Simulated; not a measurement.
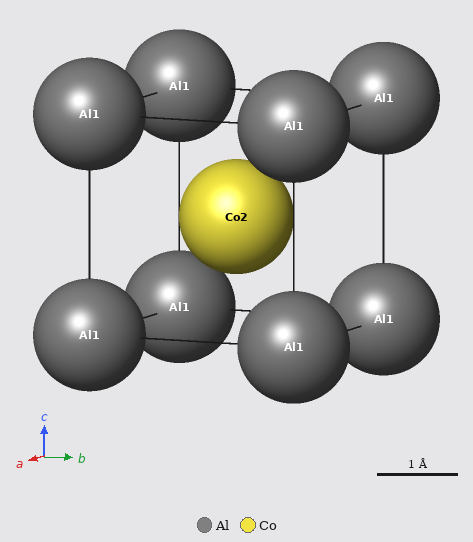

Figure 1. The input geometry of run 1 (spheres-only view of the cell of the calculation, seen slightly off an axis; atoms are numbered from 1 in the order of the input).

# What a change does: single-point calculation on AlCo

System: AlCo (2 atoms in the cell).
Method of run 1: DFT PBEsol, scalar-relativistic, plane waves, PAW, no spin polarisation.

The structure derives from a Materials Project entry. Text and figures count atoms from 1; the logs count them from 0 in places.

**Input, run 1**
```yaml
crystal:
  lattice:
    - [2.8225855378, 0.0, 0.0]
    - [0.0, 2.8225855378, 0.0]
    - [0.0, 0.0, 2.8225855378]
  atoms:
    - { symbol: Al, position: [0.0, 0.0, 0.0] }
    - { symbol: Co, position: [0.5, 0.5, 0.5] }
basis:
  ecutwfc: 420
kpoints:
  mp_grid: { grid: [18, 18, 18] }
hamiltonian:
  xc: pbesol
scf:
  occupations: { method: gaussian, width: 0.1 }
output:
  forces: true
  stress: true
  eigenvalues: true
```

Command:
```bash
dft run input.yaml --threads 1 --pin off --max-ram 2560MiB --backend cpu --events-out ev --progress --plain --runs-dir out
```

Hardware: 1 thread of AMD EPYC (Zen 3), 32 GiB of memory available, shared host.

**Output, shortened to warnings, some set-up lines, iterations and results (run 1)**
```
Basis set: ecut = 420 eV, 461 PW (Γ), exchange–correlation on 40×40×40 points (8 copies of the dense FFT grid, shifted against one another)
Symmetry: 48 space group operations
k-points: 220 of 5832
Initial density: superposition of atomic densities (neutral atoms: chi_scale 0, normalization atom), corrected by the library's trained network
[...]
SCF iter   1: F=—  HF=-5618.788478 eV  |F-HF|=—  |Δ(HF+E_count)|=         —  Δρ=2.78e-2  dr2=1.07e-1  ethr=1.77e-3  ⟨swp⟩=4.2  Hψ=14235  notcnv=0
SCF iter   2: F=—  HF=-5618.778386 eV  |F-HF|=—  |Δ(HF+E_count)|=   1.01e-2  Δρ=1.22e-2  dr2=2.36e-2  ethr=5.33e-4  ⟨swp⟩=1.9  Hψ=5438  notcnv=0  defer=11
SCF iter   3: F=—  HF=-5618.775783 eV  |F-HF|=—  |Δ(HF+E_count)|=   2.60e-3  Δρ=1.59e-3  dr2=4.18e-4  ethr=1.18e-4  ⟨swp⟩=1.0  Hψ=3088  notcnv=0  defer=11
SCF iter   4: F=—  HF=-5618.775746 eV  |F-HF|=—  |Δ(HF+E_count)|=   3.69e-5  Δρ=2.16e-4  dr2=2.00e-6  ethr=2.09e-6  ⟨swp⟩=1.8  Hψ=3523  notcnv=0  defer=11
SCF iter   5: F=—  HF=-5618.775750 eV  |F-HF|=—  |Δ(HF+E_count)|=   4.54e-6  Δρ=1.21e-5  dr2=1.19e-8  ethr=9.99e-9  ⟨swp⟩=2.3  Hψ=4653  notcnv=0  defer=11
SCF iter   6: F=-5618.775750 eV  HF=-5618.775750 eV  |F-HF|=3.00e-11  |Δ(HF+E_count)|=  6.04e-10  Δρ=1.49e-6  dr2=1.70e-10  ethr=5.95e-11  ⟨swp⟩=2.1  Hψ=10354  notcnv=0
SCF 1 converged in 6 iterations: F = -5618.775750 eV  dr2 = 1.70e-10
SCF converged after 6 iterations
Free energy (F): -5618.775750 eV
Harris-Foulkes:  -5618.775750 eV  (|F-HF|=3.00e-11)
Internal energy: -5618.772589 eV  (E = F + TS)
E sigma→0 (E₀):  -5618.774169 eV
Entropy (-TS):   -0.003162 eV (-1.581 meV/atom)
Fermi energy:    14.849086 eV
--- Per-component energies (eV) ---
  E_band       = -276.383637
  E_kinetic    = 484.936562
  E_local      = -3637.286235  (includes V_loc(G=0)·N_el)
  E_nonlocal   = 468.438091
  E_hartree    = 1570.322705
  E_xc         = -199.701749
  E_vxc        = -236.993931  (∫ρ·V_xc dr)
  E_paw        = -1940.311203  (= ΣΔE_a)
  E_vpaw       = -496.124080  (= ΣTr[D̂ρ^β])
  E_aug_tail   = 0.000085  (compensation charges beyond the density's cutoff)
  E_ewald      = -2365.378403
  E_core_change = 0.207558  (= ΣΔE_core)
  E_smearing   = -0.003162  (= −TS)
  E_closure    = -0.000000  (closes the sum)
  Σ components = -5618.775750   (vs F -5618.775750, Δ=0.00e0)
--- Forces (eV/Å), atoms counted from 1 ---
  atom   1  Al    -0.00000000     0.00000000     0.00000000
  atom   2  Co     0.00000000    -0.00000000     0.00000000
  max |Σ_I F_I| component: 4.51e-29 eV/Å
--- Stress (GPa, compression-positive) ---
       -0.021608       0.000000       0.000000
        0.000000      -0.021608       0.000000
        0.000000       0.000000      -0.021608
  P = ⅓ Tr σ = -0.0216 GPa (-0.216 kbar)
```

For run 2 the input was changed thus:
```diff
-    - [2.8225855378, 0.0, 0.0]
-    - [0.0, 2.8225855378, 0.0]
-    - [0.0, 0.0, 2.8225855378]
+    - [2.7943596824, 0.0, 0.0]
+    - [0.0, 2.7943596824, 0.0]
+    - [0.0, 0.0, 2.8478815018]
-  xc: pbesol
+  xc: r2scan
```

Predict how the results change.

The total energies belong to different methods, so their difference says nothing on which is more stable or more accurate. The pressure goes from −0.02 to 2.46 GPa. The volume per atom goes from 11.24 to 11.12 Å³. The functional changes from PBEsol to r2SCAN. The SCF takes 9 iterations against 6. The irreducible k-points go from 220 to 550. The plane waves at Γ go from 461 to 453. On the same kind of shared host run 2 took about 2.6 times as long.

**Output, shortened to warnings, some set-up lines, iterations and results (run 2)**
```
Warning: basis.ecutwfc = 420 eV is below the records' recommended 500 eV, and the density's cutoff is lower with it unless basis.ecutrho_ratio is high enough to keep the records' density cutoff: compare with a run at a higher cutoff
Basis set: ecut = 420 eV, 453 PW (Γ), exchange–correlation on 80×80×80 points (64 copies of the dense FFT grid, shifted against one another)
Symmetry: 16 space group operations
k-points: 550 of 5832
Initial density: superposition of atomic densities (neutral atoms: chi_scale 0, normalization atom), corrected by the library's trained network
[...]
SCF iter   1: F=—  HF=-5672.952743 eV  |F-HF|=—  |Δ(HF+E_count)|=         —  Δρ=7.78e-3  dr2=4.62e-3  dr2_τ=5.55e-2  ethr=1.77e-3  ⟨swp⟩=4.6  Hψ=35839  notcnv=0
SCF iter   2: F=—  HF=-5673.013795 eV  |F-HF|=—  |Δ(HF+E_count)|=   6.11e-2  Δρ=6.45e-3  dr2=4.34e-3  dr2_τ=1.42e-4  ethr=2.31e-5  ⟨swp⟩=2.0  Hψ=19778  notcnv=0  defer=22
SCF iter   3: F=—  HF=-5673.023838 eV  |F-HF|=—  |Δ(HF+E_count)|=   1.00e-2  Δρ=2.34e-2  dr2=8.05e-2  dr2_τ=5.80e-4  ethr=2.17e-5  ⟨swp⟩=2.0  Hψ=15367  notcnv=0  defer=22  …
SCF iter   4: F=—  HF=-5673.014029 eV  |F-HF|=—  |Δ(HF+E_count)|=   9.81e-3  Δρ=1.78e-3  dr2=3.96e-4  dr2_τ=2.20e-5  ethr=2.17e-5  ⟨swp⟩=2.0  Hψ=15962  notcnv=0  defer=22
SCF iter   5: F=—  HF=-5673.014037 eV  |F-HF|=—  |Δ(HF+E_count)|=   7.75e-6  Δρ=1.02e-3  dr2=1.54e-4  dr2_τ=7.56e-6  ethr=1.98e-6  ⟨swp⟩=1.0  Hψ=10093  notcnv=0  defer=22
SCF iter   6: F=—  HF=-5673.014026 eV  |F-HF|=—  |Δ(HF+E_count)|=   1.05e-5  Δρ=1.78e-4  dr2=2.77e-6  dr2_τ=5.47e-7  ethr=7.71e-7  ⟨swp⟩=1.4  Hψ=8452  notcnv=0  defer=22
SCF iter   7: F=—  HF=-5673.014022 eV  |F-HF|=—  |Δ(HF+E_count)|=   3.68e-6  Δρ=8.68e-5  dr2=6.80e-7  dr2_τ=3.07e-8  ethr=1.38e-8  ⟨swp⟩=2.3  Hψ=10582  notcnv=0  defer=22
SCF iter   8: F=—  HF=-5673.014023 eV  |F-HF|=—  |Δ(HF+E_count)|=   2.58e-7  Δρ=3.55e-5  dr2=1.32e-7  dr2_τ=7.07e-9  ethr=3.40e-9  ⟨swp⟩=1.9  Hψ=12139  notcnv=0  defer=22
SCF iter   9: F=-5673.014023 eV  HF=-5673.014023 eV  |F-HF|=2.93e-9  |Δ(HF+E_count)|=   2.84e-8  Δρ=6.47e-6  dr2=4.92e-9  dr2_τ=1.73e-10  ethr=5.00e-10  ⟨swp⟩=4.6  Hψ=27112  …
SCF 1 converged in 9 iterations: F = -5673.014023 eV  dr2 = 4.92e-9
SCF converged after 9 iterations
Free energy (F): -5673.014023 eV
Harris-Foulkes:  -5673.014023 eV  (|F-HF|=2.93e-9)
Internal energy: -5673.010690 eV  (E = F + TS)
E sigma→0 (E₀):  -5673.012356 eV
Entropy (-TS):   -0.003333 eV (-1.666 meV/atom)
Fermi energy:    15.147093 eV
--- Per-component energies (eV) ---
  E_band       = -296.262796
  E_kinetic    = 486.043577
  E_local      = -3626.417666  (includes V_loc(G=0)·N_el)
  E_nonlocal   = 467.963349
  E_hartree    = 1570.585514
  E_xc         = -197.063259
  E_vxc        = -265.439599  (∫ρ·V_xc dr)
  E_paw        = -1999.737560  (= ΣΔE_a)
  E_vpaw       = -516.061111  (= ΣTr[D̂ρ^β])
  E_aug_tail   = 0.000086  (compensation charges beyond the density's cutoff)
  E_vtau       = 16.482736  (kinetic-family band-sum trace: ∫τ·v_τ [+ j·A + Jᵃ·Aᵃ] dr)
  E_ewald      = -2374.029417
  E_core_change = -0.355314  (= ΣΔE_core)
  E_smearing   = -0.003333  (= −TS)
  E_closure    = -0.000000  (closes the sum)
  Σ components = -5673.014023   (vs F -5673.014023, Δ=0.00e0)
--- Forces (eV/Å), atoms counted from 1 ---
  atom   1  Al    -0.00000000     0.00000000     0.00000000
  atom   2  Co     0.00000000    -0.00000000     0.00000000
  max |Σ_I F_I| component: 1.26e-29 eV/Å
--- Stress (GPa, compression-positive) ---
        3.806392       0.000000       0.000000
        0.000000       3.806392       0.000000
        0.000000       0.000000      -0.238921
  P = ⅓ Tr σ = 2.4580 GPa (24.580 kbar)
```

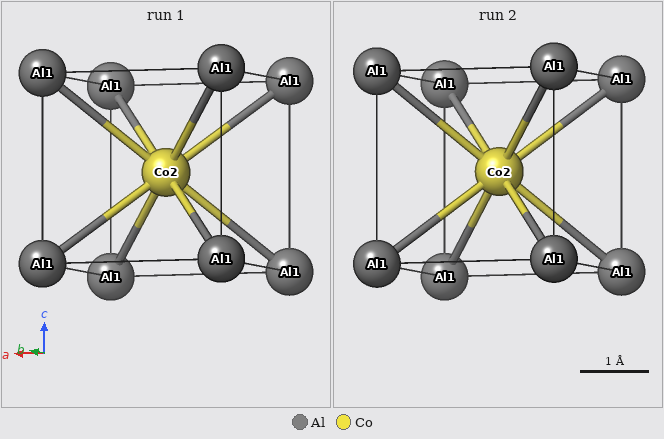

Figure 2. The two input geometries at one scale (ball-and-stick view of the cell of the calculation, seen at an oblique angle). The atoms keep their places relative to the cell (all moves are under 0.005 Å). The drawn cell changes as follows: a = b 2.823 → 2.794 Å (−1.0 %), c 2.823 → 2.848 Å (+0.9 %); the volume changes by −1.1 %. Among the contacts that change: Al1–Co2 2.444 → 2.436 Å.

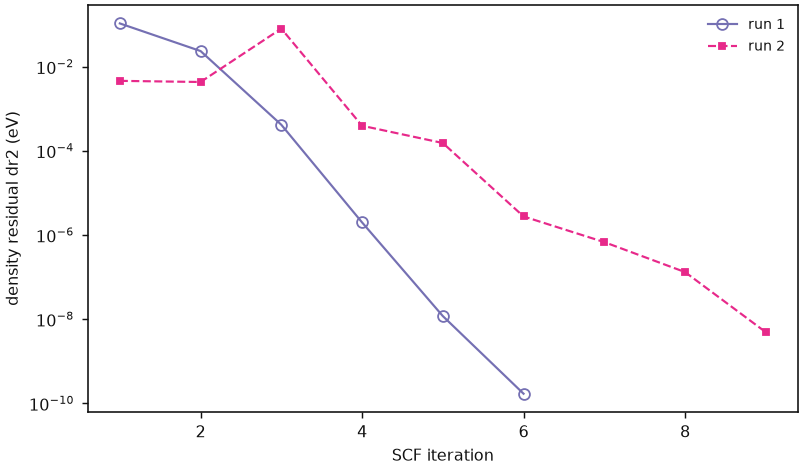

Figure 3. Convergence of the two runs: density residual dr2 against the SCF iteration. Run 1 takes 6 iterations in all, and run 2 takes 9.

**The two runs side by side**

| quantity | run 1 | run 2 |
| --- | --- | --- |
| outcome | converged | converged |
| free energy per atom (eV) | −2809.3879 | −2836.5070 |
| energy per atom, smearing taken to zero (eV) | −2809.3871 | −2836.5062 |
| gap on the mesh (eV) | 0.00 | 0.00 |
| pressure (GPa) | −0.02 | 2.46 |
| volume per atom (Å³) | 11.24 | 11.12 |
| largest force (eV/Å) | 0.000 | 0.000 |
| SCF iterations | 6 | 9 |
| irreducible k-points | 220 | 550 |
| plane waves at Γ | 461 | 453 |
| wall time (shared host) | 5.2 s | 14 s |

For both runs: The run has no spin polarisation, so a magnetic state may lie lower. For run 2: These settings are looser than, or depart from, a standard set-up, so the numbers are not reference values for this system. Warnings: the cutoff is below the recommended one.
